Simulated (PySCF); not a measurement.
# Ta: 7 runs along one coordinate

System: Ta (Im-3m, 1 atom in the cell).
Method: Kohn-Sham DFT of a periodic cell in Gaussian orbitals, r2SCAN, DZVP-MOLOPT-SR/GTH-PBE, no spin polarisation (PySCF 2.14.0).

The 7 runs differ only in the geometry, by an even scaling of the cell at fixed fractional positions. The structure derives from an entry of the Crystallography Open Database.

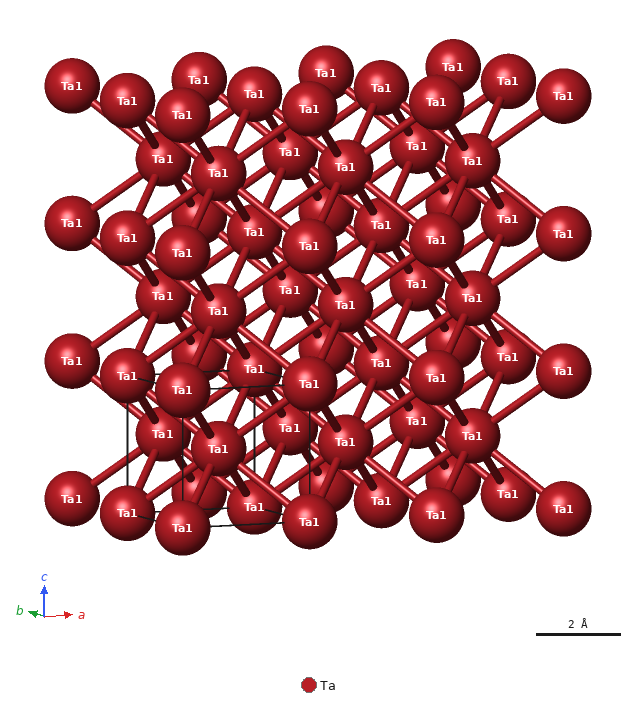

Figure 1. The structure of run 4 (ball-and-stick view of the cell 2 times as large as that of the calculation, set on its symmetry axes, repeated 3 × 2 × 3, seen slightly off an axis; atoms are numbered from 1 in the order of the input). An atom can appear more than once, as a periodic image.

### Input of run 4
```python
import json
import numpy as np
from pyscf.pbc import gto, scf, dft, df
from pyscf.pbc.tools import pyscf_ase
from ase.io import read

atoms = read('POSCAR')
cell = pyscf_ase.cell_from_ase(atoms)
cell.basis = 'DZVP-MOLOPT-SR-GTH-q13'
cell.pseudo = 'GTH-PBE-q13'
cell.ke_cutoff = 88  # hartree
cell.exp_to_discard = 0.02
cell.precision = 1e-08
cell.max_memory = 5880  # MB
cell.verbose = 4
cell.build()

res = {}
kpts = cell.make_kpts([4, 4, 4])
mf = dft.KRKS(cell, kpts, xc='r2scan')
mf = mf.multigrid_numint()
mf = mf.smearing(sigma=0.00183747, method='fermi')  # hartree
mf.conv_tol = 1e-07
mf.max_cycle = 60

atoms.calc = pyscf_ase.PySCF(method=mf)
print('ASE energy = %.8f eV' % atoms.get_potential_energy())
mf = atoms.calc.method_scan
res.update(converged=bool(mf.converged), e_tot=mf.e_tot, nelec=cell.nelectron, nao=cell.nao, mesh=list(map(int, cell.mesh)), a=cell.lattice_vectors().tolist(), coords=cell.atom_coords().tolist(),
           mo_energy=[np.real(x).tolist() for x in mf.mo_energy], mo_occ=[np.real(x).tolist() for x in mf.mo_occ])
res.update(e_free=mf.e_free, e_zero=mf.e_zero)
res.update(kpts=cell.get_scaled_kpts(kpts).tolist())
res['parts'] = {k: float(np.real(v)) for k, v in mf.scf_summary.items() if np.isscalar(v)}
json.dump(res, open('results.json', 'w'))
if not mf.converged:
    raise SystemExit('SCF not converged')

print('levels (eV)')
for i, kp in enumerate(res['kpts'][:40]):
    print('k %7.4f %7.4f %7.4f  ' % tuple(kp), ' '.join('%.3f' % (x * 27.211386) for x in res['mo_energy'][i][:12]))

# Mulliken populations
dm, s = np.asarray(mf.make_rdm1()), np.asarray(mf.get_ovlp())
sites = cell.aoslice_by_atom()[:, 2:]
tot = np.einsum('kij,kji->i', dm, s).real / len(kpts)
res['mulliken'] = [cell.atom_charge(i) - tot[a0:a1].sum() for i, (a0, a1) in enumerate(sites)]
print('Mulliken charges', np.round(res['mulliken'], 5))
res['done'] = True
json.dump(res, open('results.json', 'w'))
```

### File POSCAR of run 4
```
Ta
1.0
   -1.6512800000      1.6512800000      1.6512800000
    1.6512800000     -1.6512800000      1.6512800000
    1.6512800000      1.6512800000     -1.6512800000
Ta
1
Direct
    0.0000000000      0.0000000000      0.0000000000
```

Command:
```bash
OMP_NUM_THREADS=4 python -u run.py > log
```

Run 3 differs from it as follows:
```diff
-   -1.6512800000      1.6512800000      1.6512800000
-    1.6512800000     -1.6512800000      1.6512800000
-    1.6512800000      1.6512800000     -1.6512800000
+   -1.6401972500      1.6401972500      1.6401972500
+    1.6401972500     -1.6401972500      1.6401972500
+    1.6401972500      1.6401972500     -1.6401972500
```

### Results, with one run withheld

```tsv
run	volume per atom (Å³)	free energy per atom, from the lowest run given (meV)
1	16.930	51.49
2	17.290	22.68
3	17.650	?
4	18.010	0.00
5	18.371	3.92
6	18.731	16.74
7	19.091	37.63
```

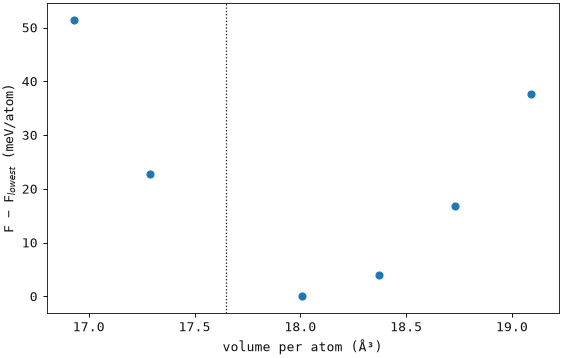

Figure 2. Free energy per atom of the runs given; the dotted line marks run 3.

Fit the runs given and predict run 3.

A cubic polynomial in V^(−2/3) (the Birch–Murnaghan form), fitted to the 6 runs given, misses them by at most 0.01 meV per atom. With x = V^(−2/3) − 0.14536 Å⁻², it reads F = −0.046989 − 42.529 x + 1.3014e+06 x² + 40368 x³ (meV per atom). At run 3 it gives 5.91 meV per atom, and the run itself gives 5.90. The fit has its minimum at 18.041 Å³ per atom, where V d²F/dV² gives 217 GPa: the bulk modulus at this level, since symmetry fixes the shape and the positions.

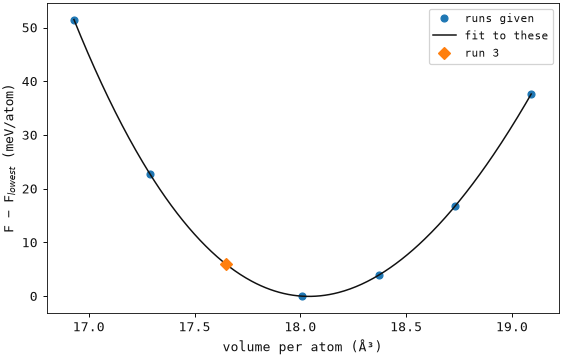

Figure 3. The fit and the withheld run.

### Output, shortened to warnings, some set-up lines, iterations and results (run 3)
```
[...]
cycle= 1 E= -58.2199882244282  delta_E= 0.626  |g|= 1.75  |ddm|= 36.5
cycle= 2 E= -58.234245246926  delta_E= -0.0143  |g|= 0.832  |ddm|= 21.8
cycle= 3 E= -58.2389243887268  delta_E= -0.00468  |g|= 0.0113  |ddm|= 7.34
cycle= 4 E= -58.2389252144311  delta_E= -8.26e-07  |g|= 0.000124  |ddm|= 0.0648
cycle= 5 E= -58.2389252164186  delta_E= -1.99e-09  |g|= 1.2e-05  |ddm|= 0.00115
    sigma = 0.00183747  Optimized mu = 0.694198069836  entropy = 0.255280067968
nelec by numeric integration = 12.999999999999957
    Total E(T) = -58.2389252164272  Free energy = -58.2393942858937  E0 = -58.2391597511605
Extra cycle  E= -58.2389252164272  delta_E= -8.66e-12  |g|= 6.01e-06  |ddm|= 0.0002
converged SCF energy = -58.2389252164272
ASE energy = -1584.76187545 eV
levels (eV)
k  0.0000  0.0000  0.0000   -50.059 -15.299 -15.299 -15.299 10.498 19.872 19.872 19.872 23.535 23.535 36.700 36.700
k -0.0000  0.0000  0.2500   -49.989 -15.998 -15.516 -15.304 12.969 18.438 18.873 22.625 22.831 23.689 36.929 37.307
k -0.0000  0.0000  0.5000   -49.918 -16.638 -15.726 -15.309 14.267 17.363 20.551 23.379 24.498 27.449 31.814 33.826
k -0.0000  0.0000  0.7500   -49.989 -15.998 -15.516 -15.304 12.969 18.438 18.873 22.625 22.831 23.689 36.929 37.307
k -0.0000  0.2500  0.0000   -49.989 -15.998 -15.516 -15.304 12.969 18.438 18.873 22.625 22.831 23.689 36.929 37.307
k -0.0000  0.2500  0.2500   -49.918 -16.398 -15.866 -15.441 15.639 17.403 18.342 22.991 24.381 27.942 31.684 35.240
k -0.0000  0.2500  0.5000   -49.918 -16.398 -15.866 -15.441 15.639 17.403 18.342 22.991 24.381 27.942 31.684 35.240
k -0.0000  0.2500  0.7500   -49.989 -15.998 -15.516 -15.304 12.969 18.438 18.873 22.625 22.831 23.689 36.929 37.307
k -0.0000  0.5000  0.0000   -49.918 -16.638 -15.726 -15.309 14.267 17.363 20.551 23.379 24.498 27.449 31.814 33.826
k -0.0000  0.5000  0.2500   -49.918 -16.398 -15.866 -15.441 15.639 17.403 18.342 22.991 24.381 27.942 31.684 35.240
k -0.0000  0.5000  0.5000   -49.918 -16.638 -15.726 -15.309 14.267 17.363 20.551 23.379 24.498 27.449 31.814 33.826
k  0.0000  0.5000  0.7500   -49.918 -16.398 -15.866 -15.441 15.639 17.403 18.342 22.991 24.381 27.942 31.684 35.240
k -0.0000  0.7500  0.0000   -49.989 -15.998 -15.516 -15.304 12.969 18.438 18.873 22.625 22.831 23.689 36.929 37.307
k -0.0000  0.7500  0.2500   -49.989 -15.998 -15.516 -15.304 12.969 18.438 18.873 22.625 22.831 23.689 36.929 37.307
k  0.0000  0.7500  0.5000   -49.918 -16.398 -15.866 -15.441 15.639 17.403 18.342 22.991 24.381 27.942 31.684 35.240
k -0.0000  0.7500  0.7500   -49.918 -16.398 -15.866 -15.441 15.639 17.403 18.342 22.991 24.381 27.942 31.684 35.240
k  0.2500 -0.0000  0.0000   -49.989 -15.998 -15.516 -15.304 12.969 18.438 18.873 22.625 22.831 23.689 36.929 37.307
k  0.2500 -0.0000  0.2500   -49.918 -16.398 -15.866 -15.441 15.639 17.403 18.342 22.991 24.381 27.942 31.684 35.240
k  0.2500  0.0000  0.5000   -49.918 -16.398 -15.866 -15.441 15.639 17.403 18.342 22.991 24.381 27.942 31.684 35.240
k  0.2500  0.0000  0.7500   -49.989 -15.998 -15.516 -15.304 12.969 18.438 18.873 22.625 22.831 23.689 36.929 37.307
[...]
```

Notes: Points of doubt noted for this run: coarse mesh. Spin–orbit coupling is left out, which matters for Ta. The k-point mesh may be coarse for a cell of this size, so the results may not be converged.

Timing: 7 timed runs behind this needed 3.3 to 3.8 min of wall time each (median 3.4 min), on 4 threads of Intel Xeon at 2.5 GHz (Skylake/Cascade Lake). The hosts were shared, so the times are rough.
